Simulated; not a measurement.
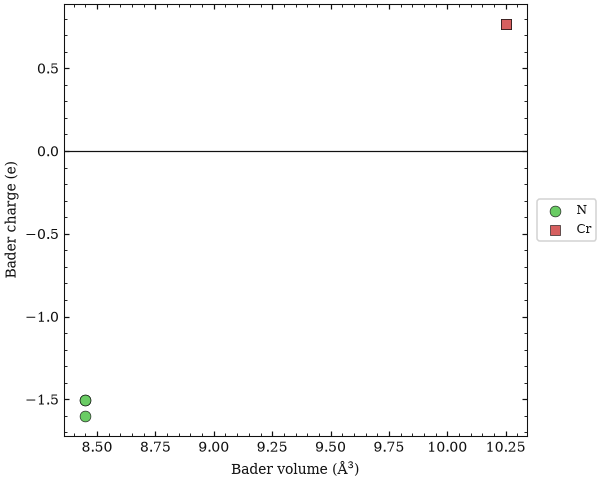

What does the plot show?

Bader charges of the atoms (positive: electrons lost), against the volumes of their basins. System: Cr₂N, space group P-31m (No. 162), 9 atoms in the cell. DFT PBEsol, scalar-relativistic, plane waves, PAW, no spin polarisation, 12×12×8 k mesh, 420 eV cutoff, Gaussian smearing of 0.1 eV.

The Bader charges are Cr +0.77 e and N from −1.60 to −1.51 e. Electrons move from Cr to N, 4.6 e a cell. Cr has the largest basins, 10.2 Å³ on average, and N the smallest, 8.4 Å³.

The cell is at −10 GPa in this functional.

Run time: the PBEsol single point behind this (9 atoms in its input) needed 2.4 min of wall time on 2 threads of Arm Neoverse V1, with a peak memory of 1.4 GiB. The host was shared with other jobs. The program was a development build.
